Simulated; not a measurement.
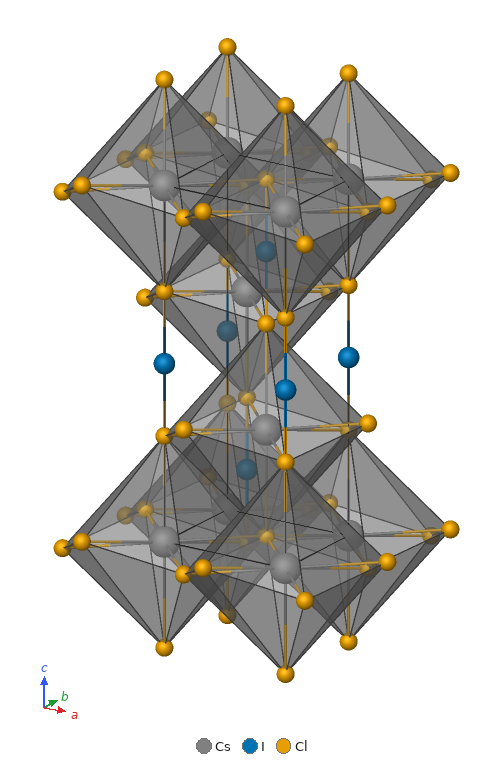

The image is a polyhedral drawing of a crystal, viewed slightly off an axis. The edges of the conventional unit cell are marked. Some neighbours outside the box are added. Cell: a = 6.542 Å, b = 6.542 Å, c = 12.669 Å, α = 90.00°, β = 90.00°, γ = 120.00°.

The solid is CsICl₂. Its lattice is rhombohedral (trigonal R), its space group R-3m (No. 166). Atoms per cell: 12 (3 Cs, 3 I, 6 Cl). Counting contacts within bonding distance, the coordination numbers are Cs 8, I 2 and Cl 5.

The structure was taken from a structure as deposited in the Crystallography Open Database. Earlier steps of the study may have refined or changed the cell and positions. It went into a calculation with the program.

The run behind this (4 atoms in its input, 2 SCF iterations) took 4.5 s of wall time on one thread of Intel Xeon 6975P-C (Granite Rapids). The host was shared, and the program was a development build.
